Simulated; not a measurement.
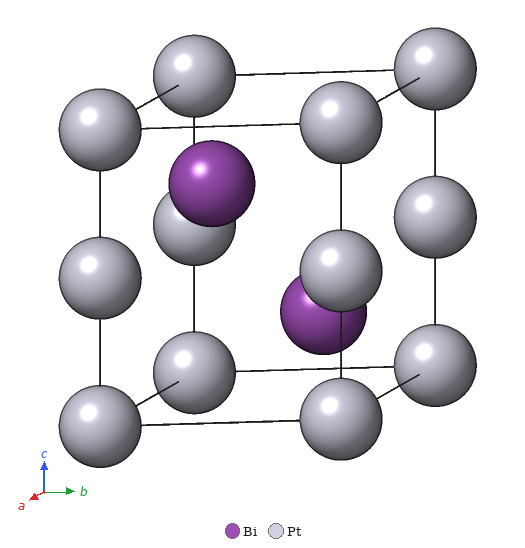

Spheres-only representation of a periodic structure, projected slightly off an axis. The conventional unit cell is outlined; an atom on or near a face, edge or corner is repeated at each equivalent position.

BiPt, nickel arsenide (NiAs) type, space group P6_3/mmc (No. 194), a = 4.428 Å, b = 4.428 Å, c = 5.572 Å, α = 90.00°, β = 90.00°, γ = 120.00°. The model was built from a structure as deposited in the Crystallography Open Database. Earlier steps of the study may have refined or changed the cell and positions. The program was used for an electronic-structure calculation on it.

This one geometry was computed with an electronic-structure code (DFT, plane waves, PAW) at four levels of theory: PBE, r2SCAN, LDA and PBE with spin-orbit coupling.

Which level gives the highest pressure at this volume, and what does that say about its equilibrium volume?

Highest: PBE (0.0 GPa) and PBE with spin-orbit coupling (0.1 GPa), which points to the largest equilibrium volume. Lowest, with the smallest volume: LDA (-7.5 GPa). Levels within 0.5 GPa of each other can't be told apart.

How does the band gap change with the level of theory?

All levels give a metal.

Collect the results in a table.

| level | cutoff (eV) | k-mesh of the run's cell | gap (eV) | pressure (GPa) |
| --- | --- | --- | --- | --- |
| PBE | 420 | 12×12×8 | metal | 0.0 |
| r2SCAN | 500 | 12×12×8 | metal | -3.1 |
| LDA | 420 | 12×12×8 | metal | -7.5 |
| PBE with spin-orbit coupling | 420 | 12×12×8 | metal | 0.1 |

Gaps are taken on the k-mesh, the band path or extra points of each run.

Wall-clock times with 4 atoms in the input: LDA single point, 47 s; PBE single point, 50 s; r2SCAN single point, 80 s; PBE single point with spin-orbit coupling, 2.1 min. They ran on one thread of Intel Xeon 6975P-C (Granite Rapids). Launch command: `dft run input.yaml --threads 1 --pin off --max-ram 2560MiB --backend cpu --events-out ev --progress --plain --runs-dir out`. The times give a sense of scale, and aren't a controlled comparison. The hosts were shared, and the program was a development build.
